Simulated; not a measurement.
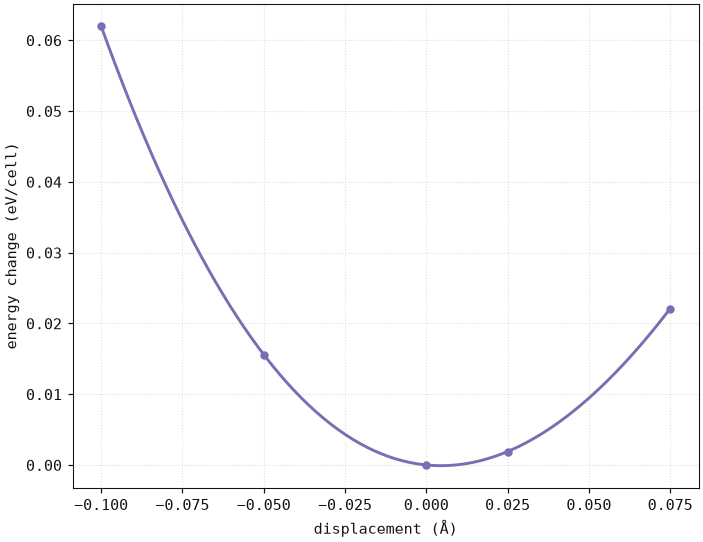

The plot gives the computed energy change against displacement.

Calculation: all atoms of one element of a crystal moved along a line, all else fixed, by plane-wave density functional theory with PAW datasets, free energies less that of the undisturbed cell, pressure positive in compression; scalar-relativistic. Level: PBE, no spin polarisation.

Question: For which of these solids was it computed?
A. CdSe, P6_3mc (No. 186), 28.1 Å³/atom, moved element Se, direction [0.0, 0.0, 1.0]
B. LiF, Pm-3m (No. 221), 8.4 Å³/atom, moved element F, direction [-0.57735, -0.57735, -0.57735]
C. TaSi₂, P6_222 (No. 180), 14.7 Å³/atom, moved element Ta, direction [0.0, 1.0, 0.0]

Answer: A, CdSe: energy change from 0.0000 eV/cell to 0.0620 eV/cell. The others give: LiF, energy change from −0.0017 eV/cell to 0.0000 eV/cell; TaSi₂, energy change from 0.0000 eV/cell to 0.1685 eV/cell.

For CdSe, limits of the calculation: odd k mesh can miss points on the zone edge; reference crystal is not relaxed.

For LiF, limits of the calculation: reference crystal is not relaxed.

Cost: 23 of the runs behind this (PBE single point; inputs of 2 to 9 atoms) took 0.84 to 39 s of wall time each (median 11 s), on 1 to 2 threads of Arm Neoverse V1 or Intel Xeon at 2.5 GHz (Skylake/Cascade Lake), where recorded. Some hosts were shared with other jobs. The program was a development build.
